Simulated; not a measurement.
```cif
data_structure
_symmetry_space_group_name_H-M 'P 1'
_symmetry_Int_Tables_number 1
_cell_length_a 3.9167
_cell_length_b 4.6165
_cell_length_c 6.2216
_cell_angle_alpha 90.000
_cell_angle_beta 90.000
_cell_angle_gamma 90.000
_cell_volume 112.49
loop_
_atom_site_label
_atom_site_type_symbol
_atom_site_fract_x
_atom_site_fract_y
_atom_site_fract_z
_atom_site_occupancy
Sm1 Sm 0.00000 0.50000 0.49365 1
Sm2 Sm 0.00000 0.00000 0.99365 1
Ni1 Ni 0.50000 0.50000 0.11520 1
Ni2 Ni 0.50000 0.00000 0.61520 1
C1 C 0.50000 0.85501 0.30307 1
C2 C 0.50000 0.35501 0.80307 1
C3 C 0.50000 0.14499 0.30307 1
C4 C 0.50000 0.64499 0.80307 1
```

Space group Amm2; a cell that goes back to a database of computed crystals (as listed there, or changed since), not necessarily the ambient phase; the SCF solution may not be the lowest one; no Hubbard U on the f states and no spin–orbit coupling; spin-polarised.

Theory: Kohn-Sham DFT of a periodic cell, BLYP, built-in PAW.

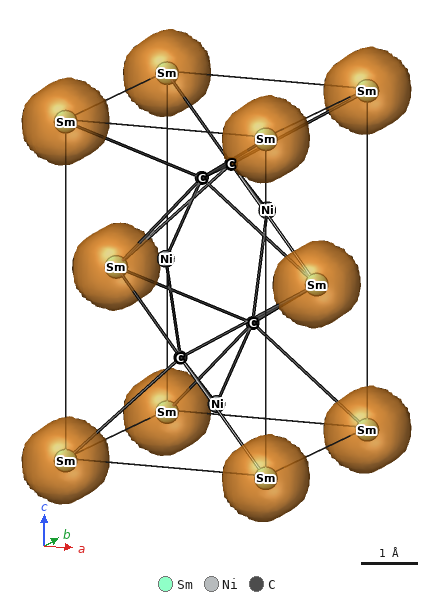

SmNiC$_{2}$. Isosurface of the spin density (up minus down) at +0.5 e/Å³ (orange), seen slightly off an axis. Sticks mark near contacts.

Core electrons are frozen (PAW), and the valence fields are smoothed inside the atomic spheres.

**Where is the spin, and how is it ordered?**

The largest spin moments sit on Sm: +5.5 μB (×2) in one cell of 8 atoms: parallel main moments, as the calculation's own cell holds one site of this kind. The cell of the calculation (4 atoms) carries 5.8 μB of net spin moment.

The BLYP cell relaxation behind this (4 atoms in its input) took 74 s of wall time on 2 threads of Intel Xeon 6975P-C (Granite Rapids), with a peak memory of 0.61 GiB. Command: `dft run input.yaml --threads 2 --pin off --max-ram 5632MiB --backend cpu --events-out ev --progress --plain --runs-dir out`. The host was shared, and the program was a development build.
